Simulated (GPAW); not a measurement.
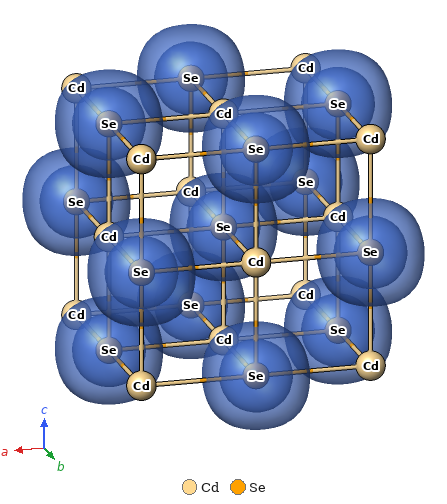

CdSe. Isosurface of the ELF at 0.6 (blue), seen at an oblique angle. Core shells and regions of very low density are left out. Sticks mark near contacts.

Space group Fm-3m; a structure from a database of computed crystals, not necessarily the ambient phase.

Method: Kohn-Sham DFT of a periodic cell, optPBE-vdW, GPAW PAW data sets (gpaw-data 1.2.1) in GPAW.

```xyz
8
Lattice="5.7479 0.0000 0.0000 0.0000 5.7479 0.0000 0.0000 0.0000 5.7479" Properties=species:S:1:pos:R:3 pbc="T T T"
Cd    0.0000    0.0000    0.0000
Cd    2.8740    2.8740    0.0000
Cd    2.8740    0.0000    2.8740
Cd    0.0000    2.8740    2.8740
Se    2.8740    0.0000    0.0000
Se    0.0000    2.8740    0.0000
Se    0.0000    0.0000    2.8740
Se    2.8740    2.8740    2.8740
```

### Describe the localisation domains.

At this value the surface marks out four regions wrapped around Se (the valence shell of each), counted in one cell of 8 atoms. Any copies at cell faces, edges or corners count once. Profiles from the grid: Cd–Se (2.87 Å): the ELF is about 0.30 at the midpoint and 0.15 at its lowest between the atoms.

Timing: the GPAW run behind this (2 atoms in its input) took 4.8 s of wall time on one thread of Intel Xeon Platinum 8581C (Emerald Rapids). The host was shared, so the time is rough.
